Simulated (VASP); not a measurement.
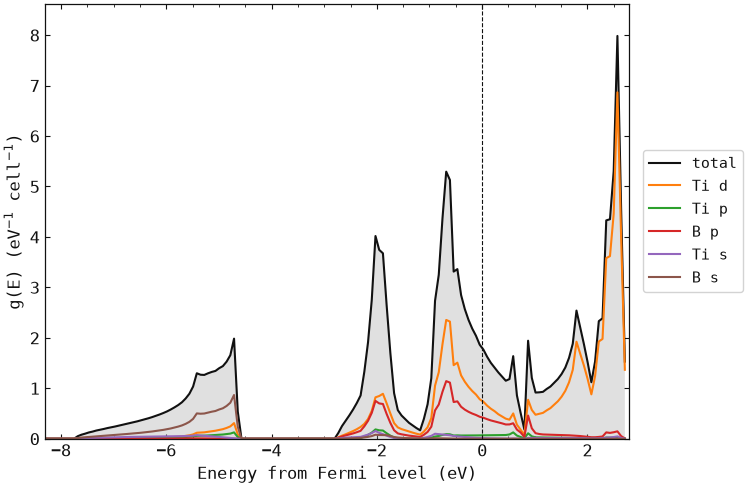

Density of states of zincblende TiB, space group F-43m, 2 atoms in the primitive cell (cubic a = 4.960 Å). Computed with VASP 6.6.1: PBE, VASP PAW PBE potentials, release 64 (Ti_sv, B), no spin polarisation, no spin-orbit coupling, 14×14×14 k mesh in the self-consistent step, 520 eV cutoff, Gaussian smearing of 0.1 eV. Energies are counted from the Fermi level. The partial curves are projected inside the PAW spheres; the rest of the total lies in parts that aren't drawn and between the spheres.

It is a metal. The density of states at the Fermi level is about 1.8 per eV and cell (mean within 0.25 eV), or 0.89 per atom. By projected weight, the states within 0.3 eV of the Fermi level are Ti d (60 %) and B p (34 %).

The density of states was taken on a 21×21×21 mesh with the tetrahedron method. The cell was derived from a database entry in an earlier step, so it needn't be the measured one.

Timing: the VASP run behind this (2 atoms in its input) took 58 s of wall time on one MPI rank of AMD EPYC 9R45 (Zen 5). The command was `mpirun -np 1 vasp_std > vasp.out`. The host was shared with other jobs.
